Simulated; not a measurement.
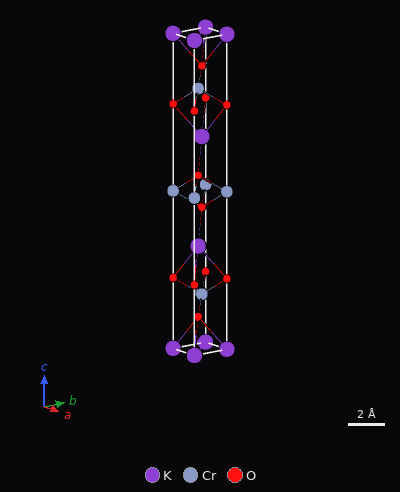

Figure 1. The starting structure (ball-and-stick view of the cell 3 times as large as that of the calculation, set on its symmetry axes, seen slightly off an axis). An atom can appear more than once, as a periodic image.

## Run report: KCrO2, geometry relaxation (part 1 of 2)

System: KCrO2 (R-3m, 4 atoms in the cell).
Method: DFT PBE+U, scalar-relativistic, plane waves, PAW, Ueff = 4.7 eV on Cr d, spin-polarised.

The structure derives from an entry of the Crystallography Open Database. Figures and captions count atoms from 1; the log counts them from 0 in places.

## What the program printed
```
Warning: checkpoint.read: spin seed differs: saved cc94450a3843…, current c653105a90d5…; the loaded state replaces the seed-built initial guess (but the starting_ns of a DFT+U solve that opens without the state's occupation matrices), so the run may converge into the producing seed's basin, or, where the symmetry group that follows from this deck's starting moments and starting_ns does not hold the saved magnetisation, lose that magnetisation at its first build. Where atoms have moved since the state was saved, this difference can also decide whether moments are moved with them. A self-consistent run of this deck without the state starts from its starting moments and, under a DFT+U term, its starting_ns
basis.fft_grid_basis auto: the FFT boxes are laid along the combinations [[1, 0, -1], [0, 1, -1], [0, 0, 1]] of the cell's own vectors, 3.044, 3.044 and 6.218 Å long. The dense box has 24×24×45 points. Along the cell's own vectors, as sized, it would have 45×45×45, 3.52 times as many. Of the 12 symmetry operations that the crystal satisfies within crystal.symmetry.tolerance (time reversal apart; of a slab, those that keep its plane) the dense box along the cell's own vectors carries 12, and the one as laid loses 8 of those. basis.fft_grid_basis: typed keeps the cell's own vectors: state it where this run's energies or levels are differenced outside the engine with another run's, or held beside a run that keeps those vectors.
K: projections on atomic orbitals take those of the free atom [Ne] 3s2 3p6 4s1, of charge +0.00 (hamiltonian.pseudopotentials.projection_atoms); the dataset's partial waves leave at most 2.3e-7 of an orbital's norm unspanned inside its sphere
Cr: projections on atomic orbitals take those of the free atom [Ne] 3s2 3p6 3d5 4s1, of charge +0.00 (hamiltonian.pseudopotentials.projection_atoms); the dataset's partial waves leave at most 7.0e-7 of an orbital's norm unspanned inside its sphere
O: projections on atomic orbitals take those of the free atom [He] 2s2 2p4, of charge +0.00 (hamiltonian.pseudopotentials.projection_atoms); the dataset's partial waves leave at most 1.9e-8 of an orbital's norm unspanned inside its sphere
Engine: dft, x86_64-unknown-linux-gnu
Pseudopotentials: kind: paw
Pseudopotential: K, paw, valence charge 9, recommended cutoff 420 eV (normal), K.paw
Pseudopotential: Cr, paw, valence charge 14, recommended cutoff 420 eV (normal), Cr.paw
Pseudopotential: O, paw, valence charge 6, recommended cutoff 420 eV (normal), O.paw
Functional definition: PBE
  parameter kappa = 0.804
  parameter beta = 0.06672455060314922
  exchange = pbe_x(kappa = kappa, mu = beta*pi^2/3)
  correlation = pbe_c(beta = beta)
Crystal: 4 atoms, lattice volume = 47.867 Å³
Basis set: ecut = 420 eV, 949 PW (Γ), FFT grids on a1−a3, a2−a3, a3, exchange–correlation on 48×48×90 points (8 copies of the dense FFT grid, shifted against one another)
Bands: 23, of which v1, the nominal top of the filled ones, is band 18 counted from 1 (17 counted from 0)
Symmetry: 12 space group operations
Space group: R-3m (ITA 166), of the structure as read, at distance tolerance 3.6e-5 Å
Magnetic group: BNS 166.97 (UNI 1327), of the structure as read, at distance tolerance 3.6e-5 Å
k-points: 116 of 1000
Non-local potential: K, projectors of the file, l = 0: 3, l = 1: 2, l = 2: 2
Non-local potential: Cr, projectors of the file, l = 0: 3, l = 1: 2, l = 2: 3, l = 3: 1
Non-local potential: O, projectors of the file, l = 0: 2, l = 1: 2, l = 2: 1
PAW form: soft (Blöchl's): semilocal exchange-correlation on the pseudo side does not see the compensation charge
PAW one-centre angular grid: K, 110 points (default); XC on 64 Gauss nodes
PAW one-centre angular grid: Cr, 590 points (default); XC on 64 Gauss nodes
PAW one-centre angular grid: O, 110 points (default); XC on 64 Gauss nodes
Initial density: read from a saved state, or passed on in memory by an earlier SCF of this step, an earlier step, the calling program or the single point that the run made first
Starting moments: Σ|m| = 2.81 μB on 1 of 4 sites; this step starts from the density that it was given
Initial wavefunctions: pseudopotential atomic-orbital guess
Functional: x = pbe(κ = 0.804, μ = 0.2195149727645171), c = pbe(β = 0.06672455060314922)
iter 1 solved again at ethr=3.29e-7 eV; its pass at ethr=3.10e-3 eV (dr2=1.15e-4 eV) is discarded
SCF iter   1: F=—  HF=-6049.933578 eV  |F-HF|=—  |Δ(HF+E_count)|=         —  Δρ=6.46e-6 (↑6.02e-6 ↓6.46e-6)  dr2=2.91e-8  dr2_m=1.20e-8  M=3.000 μB ∫|m|=3.268 μB  β_m=0.30  ethr=3.29e-7  ⟨swp⟩=3.0  Hψ=37534  notcnv=0
eigensolver tolerance schedule: the retry pair's looser diagonalisation over-reported the residual by 3955.44 of it (diagonalisation noise at 0.72 of the residual, at the tolerance the schedule requests for it); recorded, not acted on — ethr = c·dr2/N_el stays at c = 1.0e-1
preconditioner: auto → none  [insulator: Δε(μ)=3.259 eV  Ē_g=12.914 eV  σ=0.050 eV  W_gap=1.00  n_scr=16 (ndim 8)  ℏωp=26.8 eV  f_vac=0.013  D(μ)=0.00/eV (n_scr^D=0)  ε∞_Penn≈5.3]
SCF iter   2: F=—  HF=-6049.933577 eV  |F-HF|=—  |Δ(HF+E_count)|=   7.96e-7  Δρ=4.09e-6 (↑3.65e-6 ↓4.09e-6)  dr2=7.21e-10  dr2_m=6.31e-9  M=3.000 μB ∫|m|=3.268 μB  β_m=0.37  ethr=8.32e-11  ⟨swp⟩=6.0  Hψ=21201  notcnv=0
SCF iter   3: F=-6049.933577 eV  HF=-6049.933577 eV  |F-HF|=2.55e-9  |Δ(HF+E_count)|=   4.87e-9  Δρ=3.51e-6 (↑3.51e-6 ↓2.36e-6)  dr2=9.45e-10  dr2_m=3.66e-9  M=3.000 μB ∫|m|=3.268 μB  ethr=2.06e-12  ⟨swp⟩=1.0  Hψ=14918  notcnv=0
SCF 1 converged in 3 iterations: F = -6049.933577 eV  dr2 = 9.45e-10
  greatest PAW one-centre occupation: 1.000 electrons in one spin orbital (limit 2), on the Cr atom at site 1 (counted from 0), in its partial waves of l = 0
relax step   1: F+E_penalty+E_count = -6049.93357673 eV  Δ(F+E_penalty+E_count) = +0.000e0 eV  max|allowed force component| = 1.552e-1 eV/Å  Δτ_max = 0.0000 Å  P = +6.773 GPa  Ω = 47.867 Å³  fix = [volume]  reactions: volume +6.773 GPa  (3 SCF iters, dr2 threshold 1.00e-7 eV, accepted)
Basis set: ecut = 420 eV, 943 PW (Γ), FFT grids on a1−a3, a2−a3, a3, exchange–correlation on 48×48×90 points (8 copies of the dense FFT grid, shifted against one another)
Initial density: handed on by an earlier stage of this run
Initial wavefunctions: those handed on with the density
iter 1 solved again at ethr=6.38e-6 eV; its pass at ethr=3.10e-3 eV (dr2=2.23e-3 eV) is discarded
SCF iter   1: F=—  HF=-6049.940771 eV  |F-HF|=—  |Δ(HF+E_count)|=         —  Δρ=1.99e-3 (↑1.99e-3 ↓1.24e-3)  dr2=2.28e-3  dr2_m=5.63e-4  M=3.000 μB ∫|m|=3.281 μB  β_m=0.30  ethr=6.38e-6  ⟨swp⟩=2.3  Hψ=31681  notcnv=0
preconditioner: auto → none  [insulator: Δε(μ)=3.207 eV  Ē_g=12.872 eV  σ=0.050 eV  W_gap=1.00  n_scr=16 (ndim 8)  ℏωp=26.8 eV  f_vac=0.013  D(μ)=0.00/eV (n_scr^D=0)  ε∞_Penn≈5.3]
SCF iter   2: F=—  HF=-6049.941305 eV  |F-HF|=—  |Δ(HF+E_count)|=   5.34e-4  Δρ=1.39e-3 (↑1.39e-3 ↓8.03e-4)  dr2=3.47e-4  dr2_m=3.24e-4  M=3.000 μB ∫|m|=3.285 μB  β_m=0.39  ethr=6.38e-6  ⟨swp⟩=2.0  Hψ=7091  notcnv=0
SCF iter   3: F=—  HF=-6049.942147 eV  |F-HF|=—  |Δ(HF+E_count)|=   8.42e-4  Δρ=7.66e-4 (↑7.66e-4 ↓6.33e-4)  dr2=1.92e-4  dr2_m=1.22e-4  M=3.000 μB ∫|m|=3.287 μB  β_m=0.50  ethr=9.91e-7  ⟨swp⟩=2.3  Hψ=8839  notcnv=0
SCF iter   4: F=—  HF=-6049.942697 eV  |F-HF|=—  |Δ(HF+E_count)|=   5.49e-4  Δρ=6.97e-4 (↑6.97e-4 ↓2.33e-4)  dr2=2.94e-4  dr2_m=3.91e-5  M=3.000 μB ∫|m|=3.292 μB  β_m=0.46  ethr=5.50e-7  ⟨swp⟩=2.0  Hψ=9280  notcnv=0
SCF iter   5: F=—  HF=-6049.942771 eV  |F-HF|=—  |Δ(HF+E_count)|=   7.44e-5  Δρ=2.38e-4 (↑2.38e-4 ↓1.40e-4)  dr2=9.34e-6  dr2_m=1.10e-5  M=3.000 μB ∫|m|=3.293 μB  β_m=0.73  ethr=5.50e-7  ⟨swp⟩=2.0  Hψ=7681  notcnv=0
SCF iter   6: F=—  HF=-6049.942804 eV  |F-HF|=—  |Δ(HF+E_count)|=   3.31e-5  Δρ=4.84e-5 (↑4.84e-5 ↓3.25e-5)  dr2=1.20e-6  dr2_m=3.41e-7  M=3.000 μB ∫|m|=3.296 μB  β_m=0.71  ethr=2.67e-8  ⟨swp⟩=2.0  Hψ=9394  notcnv=0
SCF iter   7: F=-6049.942805 eV  HF=-6049.942805 eV  |F-HF|=5.29e-8  |Δ(HF+E_count)|=   6.94e-7  Δρ=1.27e-5 (↑1.27e-5 ↓8.79e-6)  dr2=5.20e-8  dr2_m=3.44e-8  M=3.000 μB ∫|m|=3.296 μB  ethr=1.14e-9  ⟨swp⟩=5.0  Hψ=21288  notcnv=0
SCF 2 converged in 7 iterations: F = -6049.942805 eV  dr2 = 5.20e-8
relax step   2: F+E_penalty+E_count = -6049.94280499 eV  Δ(F+E_penalty+E_count) = -9.228e-3 eV  max|allowed force component| = 5.084e-2 eV/Å  Δτ_max = 0.0057 Å  P = +6.257 GPa  Ω = 47.867 Å³  fix = [volume]  reactions: volume +6.257 GPa  (7 SCF iters, dr2 threshold 4.00e-7 eV, accepted)
Basis set: ecut = 420 eV, 955 PW (Γ), FFT grids on a1−a3, a2−a3, a3, exchange–correlation on 48×48×90 points (8 copies of the dense FFT grid, shifted against one another)
iter 1 solved again at ethr=5.54e-7 eV; its pass at ethr=3.10e-3 eV (dr2=1.94e-4 eV) is discarded
SCF iter   1: F=—  HF=-6049.944875 eV  |F-HF|=—  |Δ(HF+E_count)|=         —  Δρ=6.13e-4 (↑6.13e-4 ↓3.86e-4)  dr2=1.94e-4  dr2_m=5.61e-5  M=3.000 μB ∫|m|=3.293 μB  β_m=0.30  ethr=5.54e-7  ⟨swp⟩=2.0  Hψ=32757  notcnv=0
preconditioner: auto → none  [insulator: Δε(μ)=3.194 eV  Ē_g=12.877 eV  σ=0.050 eV  W_gap=1.00  n_scr=16 (ndim 8)  ℏωp=26.8 eV  f_vac=0.013  D(μ)=0.00/eV (n_scr^D=0)  ε∞_Penn≈5.3]
SCF iter   2: F=—  HF=-6049.944954 eV  |F-HF|=—  |Δ(HF+E_count)|=   7.92e-5  Δρ=4.44e-4 (↑4.44e-4 ↓2.59e-4)  dr2=4.44e-5  dr2_m=3.08e-5  M=3.000 μB ∫|m|=3.291 μB  β_m=0.37  ethr=5.54e-7  ⟨swp⟩=2.0  Hψ=7039  notcnv=0
SCF iter   3: F=—  HF=-6049.945032 eV  |F-HF|=—  |Δ(HF+E_count)|=   7.72e-5  Δρ=2.83e-4 (↑2.83e-4 ↓1.97e-4)  dr2=1.79e-5  dr2_m=1.47e-5  M=3.000 μB ∫|m|=3.291 μB  β_m=0.55  ethr=1.27e-7  ⟨swp⟩=2.0  Hψ=7195  notcnv=0
SCF iter   4: F=—  HF=-6049.945114 eV  |F-HF|=—  |Δ(HF+E_count)|=   8.28e-5  Δρ=1.77e-4 (↑1.77e-4 ↓7.43e-5)  dr2=1.93e-5  dr2_m=2.51e-6  M=3.000 μB ∫|m|=3.290 μB  β_m=0.53  ethr=5.11e-8  ⟨swp⟩=2.0  Hψ=9280  notcnv=0
SCF iter   5: F=—  HF=-6049.945122 eV  |F-HF|=—  |Δ(HF+E_count)|=   7.32e-6  Δρ=7.40e-5 (↑7.40e-5 ↓4.33e-5)  dr2=9.58e-7  dr2_m=1.05e-6  M=3.000 μB ∫|m|=3.289 μB  β_m=0.76  ethr=5.11e-8  ⟨swp⟩=2.0  Hψ=7973  notcnv=0
SCF iter   6: F=-6049.945125 eV  HF=-6049.945125 eV  |F-HF|=1.04e-7  |Δ(HF+E_count)|=   3.50e-6  Δρ=1.88e-5 (↑1.88e-5 ↓1.30e-5)  dr2=2.43e-7  dr2_m=3.95e-8  M=3.000 μB ∫|m|=3.289 μB  ethr=1.14e-9  ⟨swp⟩=5.0  Hψ=21642  notcnv=0
SCF 3 converged in 6 iterations: F = -6049.945125 eV  dr2 = 2.43e-7
relax step   3: F+E_penalty+E_count = -6049.94512515 eV  Δ(F+E_penalty+E_count) = -2.320e-3 eV  max|allowed force component| = 2.985e-2 eV/Å  Δτ_max = 0.0013 Å  P = +6.287 GPa  Ω = 47.867 Å³  fix = [volume]  reactions: volume +6.287 GPa  (6 SCF iters, dr2 threshold 4.00e-7 eV, accepted)
iter 1 solved again at ethr=1.08e-8 eV; its pass at ethr=3.10e-3 eV (dr2=3.79e-6 eV) is discarded
SCF iter   1: F=—  HF=-6049.945172 eV  |F-HF|=—  |Δ(HF+E_count)|=         —  Δρ=8.89e-5 (↑8.89e-5 ↓4.27e-5)  dr2=3.79e-6  dr2_m=5.99e-7  M=3.000 μB ∫|m|=3.289 μB  β_m=0.30  ethr=1.08e-8  ⟨swp⟩=2.2  Hψ=26672  notcnv=0
preconditioner: auto → none  [insulator: Δε(μ)=3.202 eV  Ē_g=12.877 eV  σ=0.050 eV  W_gap=1.00  n_scr=16 (ndim 8)  ℏωp=26.8 eV  f_vac=0.013  D(μ)=0.00/eV (n_scr^D=0)  ε∞_Penn≈5.3]
SCF iter   2: F=—  HF=-6049.945172 eV  |F-HF|=—  |Δ(HF+E_count)|=   3.21e-7  Δρ=4.93e-5 (↑4.93e-5 ↓3.22e-5)  dr2=1.10e-6  dr2_m=2.88e-7  M=3.000 μB ∫|m|=3.289 μB  β_m=0.32  ethr=1.08e-8  ⟨swp⟩=2.0  Hψ=7648  notcnv=0
SCF iter   3: F=—  HF=-6049.945172 eV  |F-HF|=—  |Δ(HF+E_count)|=   4.89e-7  Δρ=4.12e-5 (↑4.12e-5 ↓1.65e-5)  dr2=2.93e-7  dr2_m=2.22e-7  M=3.000 μB ∫|m|=3.289 μB  β_m=0.46  ethr=3.13e-9  ⟨swp⟩=2.3  Hψ=8112  notcnv=0
SCF iter   4: F=—  HF=-6049.945173 eV  |F-HF|=—  |Δ(HF+E_count)|=   1.14e-6  Δρ=1.39e-5 (↑1.39e-5 ↓5.91e-6)  dr2=7.31e-8  dr2_m=2.62e-8  M=3.000 μB ∫|m|=3.289 μB  β_m=0.49  ethr=8.36e-10  ⟨swp⟩=2.0  Hψ=9396  notcnv=0
SCF iter   5: F=-6049.945174 eV  HF=-6049.945174 eV  |F-HF|=1.73e-8  |Δ(HF+E_count)|=   1.11e-7  Δρ=8.91e-6 (↑8.91e-6 ↓4.68e-6)  dr2=2.01e-8  dr2_m=9.54e-9  M=3.000 μB ∫|m|=3.289 μB  ethr=1.59e-10  ⟨swp⟩=4.0  Hψ=15791  notcnv=0
SCF 4 converged in 5 iterations: F = -6049.945174 eV  dr2 = 2.01e-8
relax step   4: F+E_penalty+E_count = -6049.94517360 eV  Δ(F+E_penalty+E_count) = -4.845e-5 eV  max|allowed force component| = 1.074e-2 eV/Å  Δτ_max = 0.0011 Å  P = +6.247 GPa  Ω = 47.867 Å³  energy of the carried Pulay correction = +5.429e-17 eV  fix = [volume]  reactions: volume +6.247 GPa  (5 SCF iters, dr2 threshold 5.57e-8 eV, accepted)
Initial wavefunctions: pseudopotential atomic-orbital guess (no wavefunctions were taken with the density)
iter 1 solved again at ethr=2.96e-7 eV; its pass at ethr=3.10e-3 eV (dr2=1.04e-4 eV) is discarded
SCF iter   1: F=—  HF=-6049.945383 eV  |F-HF|=—  |Δ(HF+E_count)|=         —  Δρ=1.13e-4 (↑1.13e-4 ↓7.80e-5)  dr2=9.60e-7  dr2_m=2.66e-7  M=3.000 μB ∫|m|=3.289 μB  β_m=0.30  ethr=2.96e-7  ⟨swp⟩=3.0  Hψ=37426  notcnv=0
preconditioner: auto → none  [insulator: Δε(μ)=3.203 eV  Ē_g=12.878 eV  σ=0.050 eV  W_gap=1.00  n_scr=16 (ndim 8)  ℏωp=26.8 eV  f_vac=0.013  D(μ)=0.00/eV (n_scr^D=0)  ε∞_Penn≈5.3]
SCF iter   2: F=—  HF=-6049.945461 eV  |F-HF|=—  |Δ(HF+E_count)|=   7.79e-5  Δρ=7.86e-5 (↑7.86e-5 ↓5.42e-5)  dr2=4.45e-7  dr2_m=1.31e-7  M=3.000 μB ∫|m|=3.289 μB  β_m=0.63  ethr=2.74e-9  ⟨swp⟩=2.2  Hψ=7143  notcnv=0
SCF iter   3: F=—  HF=-6049.945534 eV  |F-HF|=—  |Δ(HF+E_count)|=   7.33e-5  Δρ=7.37e-6 (↑7.37e-6 ↓6.03e-6)  dr2=6.50e-8  dr2_m=7.85e-10  M=3.000 μB ∫|m|=3.289 μB  β_m=0.50  ethr=1.27e-9  ⟨swp⟩=2.0  Hψ=8237  notcnv=0
SCF iter   4: F=—  HF=-6049.945534 eV  |F-HF|=—  |Δ(HF+E_count)|=   7.76e-8  Δρ=3.25e-6 (↑3.25e-6 ↓2.04e-6)  dr2=9.47e-9  dr2_m=3.99e-10  M=3.000 μB ∫|m|=3.289 μB  β_m=0.47  ethr=1.86e-10  ⟨swp⟩=2.0  Hψ=7778  notcnv=0
SCF iter   5: F=—  HF=-6049.945534 eV  |F-HF|=—  |Δ(HF+E_count)|=   1.24e-8  Δρ=1.35e-6 (↑1.35e-6 ↓7.21e-7)  dr2=6.99e-10  dr2_m=1.72e-10  M=3.000 μB ∫|m|=3.289 μB  β_m=0.60  ethr=2.70e-11  ⟨swp⟩=2.3  Hψ=7607  notcnv=0
SCF iter   6: F=-6049.945534 eV  HF=-6049.945534 eV  |F-HF|=2.08e-10  |Δ(HF+E_count)|=   2.49e-9  Δρ=5.77e-7 (↑5.77e-7 ↓3.32e-7)  dr2=1.22e-10  dr2_m=4.52e-11  M=3.000 μB ∫|m|=3.289 μB  ethr=1.83e-12  ⟨swp⟩=3.7  Hψ=14691  notcnv=0
SCF 5 converged in 6 iterations: F = -6049.945534 eV  dr2 = 1.22e-10
relax step   5: F+E_penalty+E_count = -6049.94553424 eV  Δ(F+E_penalty+E_count) = -3.606e-4 eV  max|allowed force component| = 1.096e-2 eV/Å  Δτ_max = 0.0000 Å  P = +6.257 GPa  Ω = 47.867 Å³  fix = [volume]  reactions: volume +6.257 GPa  stress off target by 1.13e-1 GPa on what of the cell is left free  SCF on the basis re-selected at this cell (its energy is not comparable with the rows above)  (6 SCF iters)
```

Timing: the PBE+U fixed-volume relaxation behind this (4 atoms in its input) took 6.8 s of wall time on 4 threads of AMD EPYC 9R45 (Zen 5), with a peak memory of 0.67 GiB. Command: `dft run input.yaml --threads 4 --pin off --max-ram 9216MiB --backend cpu --events-out ev --progress --plain --runs-dir out`. The host was shared with other jobs. The program was a development build.
